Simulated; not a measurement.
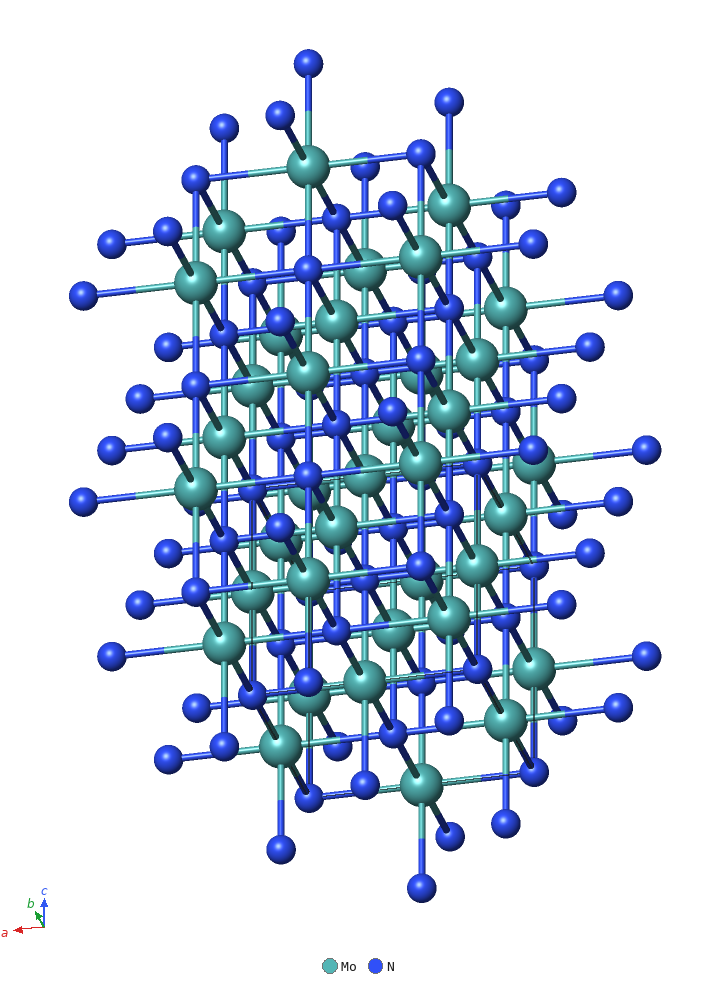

The figure gives a ball-and-stick picture of the atoms, viewed from a general direction. Shown are 1×2×2 repeats of the conventional unit cell, one of them outlined in solid lines. A few atoms beyond the faces are included.

Cell parameters: a = 4.292 Å, b = 4.292 Å, c = 4.292 Å, α = 90.00°, β = 90.00°, γ = 90.00°.

The composition is MoN.

### Give the crystal system and centring.

Face-centred cubic.

### What is the Hermann-Mauguin symbol of the space group?

Fm-3m (No. 225), with Mo on 4b and N on 4a.

### What does the coordination shell of N look like?

Six Mo in an octahedral arrangement at about 2.1 Å.

### How many neighbours does Mo have, and of what kind?

Six N in an octahedral arrangement at about 2.1 Å. Some metal-metal contacts may not be counted.

It goes back to a structure as deposited in the Crystallography Open Database, with elements exchanged, so it need not be a known form of the compound. Relaxation method: DFT PBEsol, scalar-relativistic, plane waves, PAW.

Timing: the PBEsol cell relaxation behind this (2 atoms in its input) took 9.9 s of wall time on one thread of Intel Xeon Platinum 8375C (Ice Lake), with a peak memory of 0.39 GiB. The host was shared, so the time is rough. The program was a development build.
